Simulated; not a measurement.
Run report: Hf3O7, geometry relaxation (part 1 of 4)

System: Hf3O7 (slab, 10 atoms in the cell).
Method: DFT PBEsol, scalar-relativistic, plane waves, PAW, spin-polarised.

The structure derives from an entry of the Crystallography Open Database. The input holds or restrains some coordinates. It belongs to a series of runs on one base structure; here: O put at a hollow O-O site.

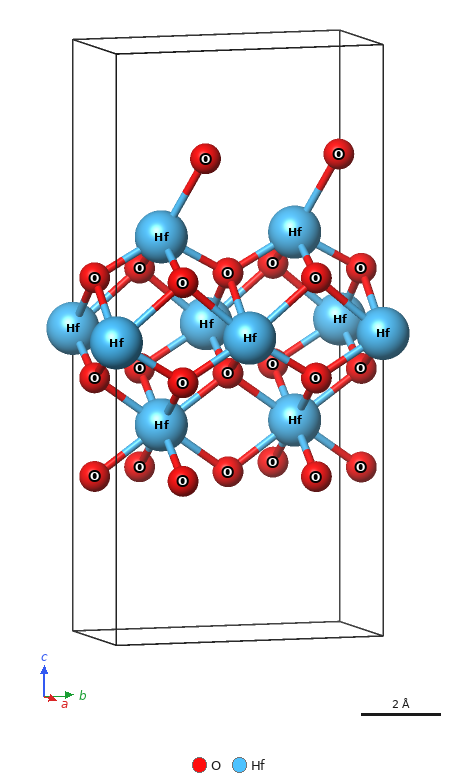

The input geometry (ball-and-stick view of the 1 × 2 repeat of the cell, with the vacuum cut short, seen slightly off an axis). An atom can appear more than once, as a periodic image.

### Input file
```yaml
crystal:
  lattice:
    - [3.5665804215, 0.0, 0.0]
    - [0.0, 3.5665804215, 0.0]
    - [0.0, 0.0, 25.3048830043]
  atoms:
    - { symbol: O, position: [0.5, 0.0, 0.3359035486] }
    - { symbol: O, position: [0.0, 0.5, 0.3359035486] }
    - { symbol: Hf, position: [0.5, 0.5, 0.3857349034] }
    - { symbol: O, position: [0.0, 0.5, 0.4355662581] }
    - { symbol: O, position: [0.5, 0.0, 0.4355662581] }
    - { symbol: Hf, position: [0.0, 0.0, 0.4783108515] }
    - { symbol: O, position: [0.5, 0.0, 0.5368061229] }
    - { symbol: O, position: [0.0, 0.5, 0.5368061229] }
    - { symbol: Hf, position: [0.5, 0.5, 0.5757992492] }
    - { symbol: O, position: [0.75, 0.75, 0.6572064622], spin: 2.0 }
basis:
  ecutwfc: 420
kpoints:
  mp_grid: { grid: [8, 8, 1] }
hamiltonian:
  xc: pbesol
scf:
  occupations: { method: gaussian, width: 0.05 }
output:
  forces: true
  eigenvalues: true
  populations: true
  write_density: true
  write_potential: true
  elf: true
  volumetric_format: npy
magnetization:
  spin_polarized: true
relax:
  adjacent_minimum: "off"
  f_tol: 0.03
  max_steps: 70
  constraints: [{ sites: [0, 1, 2, 3, 4] }]
efield:
  axis: 3
  dipole_correction: true
  ramp_width: 0.04
```

Hardware: 2 threads of Arm Neoverse V2, 128 GiB of memory available, shared host.

Run as:
```bash
dft run input.yaml --threads 2 --pin off --max-ram 5120MiB --backend cpu --events-out ev --progress --plain --runs-dir out
```

### Log
```
Engine: dft, aarch64-unknown-linux-gnu
Pseudopotentials: kind: paw
Pseudopotential: O, paw, valence charge 6, recommended cutoff 420 eV (normal), O.paw
Pseudopotential: Hf, paw, valence charge 26, recommended cutoff 420 eV (normal), Hf.paw
Functional definition: PBEsol
  exchange = pbesol_x
  correlation = pbesol_c
Crystal: 10 atoms, lattice volume = 321.891 Å³
Basis set: ecut = 420 eV, 6257 PW (Γ), exchange–correlation on 48×48×360 points (8 copies of the dense FFT grid, shifted against one another)
Bands: 74, of which v1, the nominal top of the filled ones, is band 60 counted from 1 (59 counted from 0)
Symmetry: 2 space group operations
k-points: 21 of 64 (time reversal used)
Non-local potential: O, projectors of the file, l = 0: 2, l = 1: 2, l = 2: 1
Non-local potential: Hf, projectors of the file, l = 0: 3, l = 1: 2, l = 2: 2, l = 3: 3
PAW form: soft (Blöchl's): semilocal exchange-correlation on the pseudo side does not see the compensation charge
PAW frozen core: O, regenerated for the run's functional, and the local potential with it (the file was generated under x = pbe(κ = 0.804, μ = 0.2195149727645171), c = pbe(β = 0.06672455060314922))
PAW frozen core: Hf, regenerated for the run's functional, and the local potential with it (the file was generated under x = pbe(κ = 0.804, μ = 0.2195149727645171), c = pbe(β = 0.06672455060314922))
PAW one-centre angular grid: O, 110 points (default); XC on 64 Gauss nodes
PAW one-centre angular grid: Hf, 590 points (default); XC on 64 Gauss nodes
Initial density: superposition of atomic densities (neutral atoms: chi_scale 0, normalization atom)
Starting moments: Σ|m| = 2 μB on 1 of 10 sites
Initial wavefunctions: pseudopotential atomic-orbital guess
Functional: x = pbesol(κ = 0.804, μ = 0.12345679012345678), c = pbesol(β = 0.046)
SCF iter   1: F=—  HF=-50737.729626 eV  |F-HF|=—  |Δ(HF+E_count)|=         —  Δρ=6.09e-2 (↑5.65e-2 ↓6.09e-2)  dr2=1.33e2  dr2_m=4.14e-1  M=1.993 μB ∫|m|=2.029 μB  β_m=1.00  ethr=3.10e-3  p=0.000 e·Å  D=3.74e-7 V/Å  ΔV_dip=-0.00 eV  dr2_dipole=4.22e1  V_vac-E_F(+/−)=9.22/9.22 eV  ⟨swp⟩=6.0  Hψ=11701  notcnv=0  defer=45
Mixer restart at iter 1: flushing history
efield: sawtooth ramp at fractional position 0.9766 (placed from the atoms, in the widest stretch of the axis that holds none; the zero of the levels goes with the place), width 0.0400; the density the first Hamiltonian is built on has a dipole p = 0.000 e·Å; the dipole correction subtracts the counter field D = 3.74e-7 V/Å, which shifts the + side's vacuum level by -0.00 eV against the − side's; the planar-averaged density in the ramp window peaks in size at 3.0e-6 e/Å³
preconditioner: auto → Resta (q_TF=auto, 2.315 Å⁻¹)  ε∞=2.6  [insulator: Δε(μ)=0.065 eV  Ē_g=17.497 eV  σ=0.050 eV  W_gap=0.64  n_scr=70 (ndim 8)  ℏωp=22.1 eV  f_vac=0.603  D(μ)=0.62/eV (n_scr^D=4)  ε∞_Penn≈2.6  vacuum switching on, ρ_ref=2.2e-2 e/Å³]
spin=Collinear: Resta preconditioning applied to the charge; magnetization (m = ρ↑ − ρ↓) channel mixes plain (no charge-response kernel on spin).
SCF iter   2: F=—  HF=-50834.854828 eV  |F-HF|=—  |Δ(HF+E_count)|=    9.71e1  Δρ=1.38e-1 (↑1.23e-1 ↓1.38e-1)  dr2=3.46e3  dr2_m=2.89e0  M=0.329 μB ∫|m|=0.515 μB  β_m=0.07  ethr=3.10e-3  p=1.553 e·Å  D=8.73e-1 V/Å  ΔV_dip=-22.09 eV  dr2_dipole=2.12e3  V_vac-E_F(+/−)=-2.80/19.30 eV  ⟨swp⟩=17.1  Hψ=16354  notcnv=0  defer=390  recentre
preconditioner: auto → LDOS  [metal: Δε(μ)=0.024 eV  Ē_g=16.082 eV  σ=0.050 eV  W_gap=0.26  n_scr=70 (ndim 8)  ℏωp=21.5 eV  f_vac=0.608  D(μ)=1.71/eV (n_scr^D=6)]
spin=Collinear: LDOS preconditioning applied to the charge; magnetization (m = ρ↑ − ρ↓) channel mixes plain (no charge-response kernel on spin).
density mixer auto → msr1: a metal under ldos (density of states about μ 0.75 of a free-electron gas's, 70 screened modes)
SCF iter   3: F=—  HF=-50733.525038 eV  |F-HF|=—  |Δ(HF+E_count)|=    1.01e2  Δρ=4.79e-2 (↑4.46e-2 ↓4.79e-2)  dr2=9.32e1  dr2_m=2.67e-1  M=1.769 μB ∫|m|=1.824 μB  β_m=0.05  ethr=3.10e-3  p=0.038 e·Å  D=2.13e-2 V/Å  ΔV_dip=-0.54 eV  dr2_dipole=2.97e1  V_vac-E_F(+/−)=8.71/9.25 eV  ⟨swp⟩=7.4  Hψ=11513  notcnv=0  defer=296
SCF iter   4: F=—  HF=-50728.166924 eV  |F-HF|=—  |Δ(HF+E_count)|=    5.36e0  Δρ=3.60e-2 (↑2.99e-2 ↓3.60e-2)  dr2=1.78e1  dr2_m=5.82e-1  M=0.774 μB ∫|m|=1.165 μB  β_m=0.17  ethr=3.10e-3  p=0.203 e·Å  D=1.14e-1 V/Å  ΔV_dip=-2.88 eV  dr2_dipole=1.04e0  V_vac-E_F(+/−)=6.78/9.67 eV  ⟨swp⟩=4.9  Hψ=5192  notcnv=0  defer=315
SCF iter   5: F=—  HF=-50725.332076 eV  |F-HF|=—  |Δ(HF+E_count)|=    2.83e0  Δρ=2.79e-2 (↑1.79e-2 ↓2.79e-2)  dr2=4.37e0  dr2_m=7.23e-1  M=0.465 μB ∫|m|=1.032 μB  β_m=0.42  ethr=3.10e-3  p=0.210 e·Å  D=1.18e-1 V/Å  ΔV_dip=-2.99 eV  dr2_dipole=2.75e-1  V_vac-E_F(+/−)=6.55/9.54 eV  ⟨swp⟩=5.2  Hψ=7292  notcnv=0  defer=299
SCF iter   6: F=—  HF=-50725.501725 eV  |F-HF|=—  |Δ(HF+E_count)|=   1.70e-1  Δρ=1.77e-2 (↑1.16e-2 ↓1.77e-2)  dr2=3.02e0  dr2_m=2.90e-1  M=0.677 μB ∫|m|=1.146 μB  β_m=0.48  ethr=3.10e-3  p=-0.106 e·Å  D=-5.96e-2 V/Å  ΔV_dip=1.51 eV  dr2_dipole=4.10e-1  V_vac-E_F(+/−)=10.63/9.15 eV  ⟨swp⟩=2.5  Hψ=3801  notcnv=0  defer=294
SCF iter   7: F=—  HF=-50725.778688 eV  |F-HF|=—  |Δ(HF+E_count)|=         —  Δρ=1.47e-2 (↑7.86e-3 ↓1.47e-2)  dr2=1.57e0  dr2_m=2.12e-1  M=0.654 μB ∫|m|=1.028 μB  β_m=0.48  ethr=2.52e-3  p=-0.437 e·Å  D=-2.46e-1 V/Å  ΔV_dip=6.22 eV  dr2_dipole=6.01e-1  V_vac-E_F(+/−)=15.09/8.91 eV  ⟨swp⟩=3.3  Hψ=4285  notcnv=0  defer=299
SCF iter   8: F=—  HF=-50725.816252 eV  |F-HF|=—  |Δ(HF+E_count)|=   3.76e-2  Δρ=1.16e-2 (↑6.29e-3 ↓1.16e-2)  dr2=2.11e0  dr2_m=1.12e-1  M=0.725 μB ∫|m|=1.080 μB  β_m=0.74  ethr=1.31e-3  p=-0.489 e·Å  D=-2.75e-1 V/Å  ΔV_dip=6.95 eV  dr2_dipole=1.22e0  V_vac-E_F(+/−)=15.76/8.85 eV  ⟨swp⟩=2.3  Hψ=3931  notcnv=0  defer=287
SCF iter   9: F=—  HF=-50725.777976 eV  |F-HF|=—  |Δ(HF+E_count)|=   3.83e-2  Δρ=1.11e-2 (↑5.90e-3 ↓1.11e-2)  dr2=1.88e0  dr2_m=1.03e-1  M=0.714 μB ∫|m|=1.066 μB  β_m=0.52  ethr=1.31e-3  p=-0.484 e·Å  D=-2.72e-1 V/Å  ΔV_dip=6.88 eV  dr2_dipole=1.11e0  V_vac-E_F(+/−)=15.70/8.86 eV  ⟨swp⟩=1.7  Hψ=3246  notcnv=0  defer=285
SCF iter  10: F=—  HF=-50725.750559 eV  |F-HF|=—  |Δ(HF+E_count)|=   2.74e-2  Δρ=1.07e-2 (↑5.70e-3 ↓1.07e-2)  dr2=1.75e0  dr2_m=9.56e-2  M=0.706 μB ∫|m|=1.057 μB  β_m=0.02  ethr=1.31e-3  p=-0.470 e·Å  D=-2.64e-1 V/Å  ΔV_dip=6.69 eV  dr2_dipole=1.04e0  V_vac-E_F(+/−)=15.53/8.88 eV  ⟨swp⟩=1.2  Hψ=3163  notcnv=0  defer=284
SCF iter  11: F=—  HF=-50725.660268 eV  |F-HF|=—  |Δ(HF+E_count)|=   9.03e-2  Δρ=1.38e-2 (↑6.63e-3 ↓1.38e-2)  dr2=9.26e-1  dr2_m=1.83e-1  M=0.566 μB ∫|m|=0.947 μB  β_m=0.12  ethr=1.31e-3  p=-0.433 e·Å  D=-2.43e-1 V/Å  ΔV_dip=6.16 eV  dr2_dipole=1.69e-1  V_vac-E_F(+/−)=15.08/8.96 eV  ⟨swp⟩=2.6  Hψ=3414  notcnv=0  defer=292
SCF iter  12: F=—  HF=-50725.585239 eV  |F-HF|=—  |Δ(HF+E_count)|=   7.50e-2  Δρ=1.21e-2 (↑5.64e-3 ↓1.21e-2)  dr2=7.30e-1  dr2_m=1.28e-1  M=0.565 μB ∫|m|=0.931 μB  β_m=0.13  ethr=7.71e-4  p=-0.369 e·Å  D=-2.08e-1 V/Å  ΔV_dip=5.26 eV  dr2_dipole=1.33e-1  V_vac-E_F(+/−)=14.23/9.01 eV  ⟨swp⟩=2.7  Hψ=4096  notcnv=0  defer=306
SCF iter  13: F=—  HF=-50725.479117 eV  |F-HF|=—  |Δ(HF+E_count)|=   1.06e-1  Δρ=7.95e-3 (↑4.27e-3 ↓7.95e-3)  dr2=3.12e-1  dr2_m=6.05e-2  M=0.547 μB ∫|m|=0.910 μB  β_m=0.53  ethr=6.09e-4  p=-0.252 e·Å  D=-1.42e-1 V/Å  ΔV_dip=3.59 eV  dr2_dipole=5.55e-2  V_vac-E_F(+/−)=12.68/9.11 eV  ⟨swp⟩=3.0  Hψ=4671  notcnv=0  defer=300
SCF iter  14: F=—  HF=-50725.372154 eV  |F-HF|=—  |Δ(HF+E_count)|=   1.07e-1  Δρ=1.10e-3 (↑1.01e-3 ↓1.10e-3)  dr2=2.15e-2  dr2_m=1.00e-3  M=0.517 μB ∫|m|=0.853 μB  β_m=0.64  ethr=2.60e-4  p=0.043 e·Å  D=2.42e-2 V/Å  ΔV_dip=-0.61 eV  dr2_dipole=5.06e-3  V_vac-E_F(+/−)=8.81/9.42 eV  ⟨swp⟩=4.4  Hψ=6095  notcnv=0  defer=312
SCF iter  15: F=—  HF=-50725.373083 eV  |F-HF|=—  |Δ(HF+E_count)|=   9.29e-4  Δρ=4.85e-4 (↑3.94e-4 ↓4.85e-4)  dr2=3.80e-3  dr2_m=3.30e-4  M=0.526 μB ∫|m|=0.877 μB  β_m=0.70  ethr=1.79e-5  p=0.056 e·Å  D=3.15e-2 V/Å  ΔV_dip=-0.80 eV  dr2_dipole=1.30e-3  V_vac-E_F(+/−)=8.61/9.41 eV  ⟨swp⟩=2.4  Hψ=5173  notcnv=0  defer=309
SCF iter  16: F=—  HF=-50725.373706 eV  |F-HF|=—  |Δ(HF+E_count)|=   6.23e-4  Δρ=2.44e-4 (↑2.44e-4 ↓2.39e-4)  dr2=1.40e-3  dr2_m=7.16e-5  M=0.529 μB ∫|m|=0.895 μB  β_m=0.66  ethr=3.16e-6  p=0.057 e·Å  D=3.18e-2 V/Å  ΔV_dip=-0.80 eV  dr2_dipole=4.93e-4  V_vac-E_F(+/−)=8.60/9.40 eV  ⟨swp⟩=2.2  Hψ=4937  notcnv=0  defer=306
SCF iter  17: F=—  HF=-50725.373711 eV  |F-HF|=—  |Δ(HF+E_count)|=   5.42e-6  Δρ=1.17e-4 (↑1.17e-4 ↓1.04e-4)  dr2=4.58e-4  dr2_m=6.63e-6  M=0.531 μB ∫|m|=0.905 μB  β_m=0.62  ethr=1.17e-6  p=0.055 e·Å  D=3.10e-2 V/Å  ΔV_dip=-0.79 eV  dr2_dipole=1.44e-4  V_vac-E_F(+/−)=8.60/9.39 eV  ⟨swp⟩=2.1  Hψ=4910  notcnv=0  defer=306
SCF iter  18: F=—  HF=-50725.373689 eV  |F-HF|=—  |Δ(HF+E_count)|=   2.22e-5  Δρ=6.23e-5 (↑5.35e-5 ↓6.23e-5)  dr2=8.13e-5  dr2_m=1.18e-6  M=0.532 μB ∫|m|=0.910 μB  β_m=0.57  ethr=3.82e-7  p=0.055 e·Å  D=3.08e-2 V/Å  ΔV_dip=-0.78 eV  dr2_dipole=1.85e-5  V_vac-E_F(+/−)=8.60/9.38 eV  ⟨swp⟩=2.0  Hψ=4441  notcnv=0  defer=306
SCF iter  19: F=-50725.373687 eV  HF=-50725.373688 eV  |F-HF|=4.00e-7  |Δ(HF+E_count)|=   1.06e-6  Δρ=2.39e-5 (↑2.18e-5 ↓2.39e-5)  dr2=5.05e-6  dr2_m=3.55e-7  M=0.533 μB ∫|m|=0.912 μB  ethr=1.87e-8  p=0.055 e·Å  D=3.10e-2 V/Å  ΔV_dip=-0.78 eV  dr2_dipole=3.76e-9  V_vac-E_F(+/−)=8.59/9.37 eV  ⟨swp⟩=25.4  Hψ=41355  notcnv=0
SCF 1 converged in 19 iterations: F = -50725.373687 eV  dr2 = 5.05e-6
  greatest PAW one-centre occupation: 0.999 electrons in one spin orbital (limit 2), on the Hf atom at site 2 (counted from 0), in its partial waves of l = 3
relax step   1: F+E_penalty+E_count = -50725.37368725 eV  Δ(F+E_penalty+E_count) = +0.000e0 eV  max|allowed force component| = 4.697e0 eV/Å  Δτ_max = 0.0000 Å  (19 SCF iters, dr2 threshold 2.25e-5 eV, accepted)
Initial density: handed on by an earlier stage of this run
Starting moments: Σ|m| = 2 μB on 1 of 10 sites; this step starts from the density that it was given
Initial wavefunctions: those handed on with the density
```

Cost: the PBEsol relaxation behind this (10 atoms in its input) took 37 min of wall time on 2 threads of Arm Neoverse V2. The machine was shared, and the program was a development build.
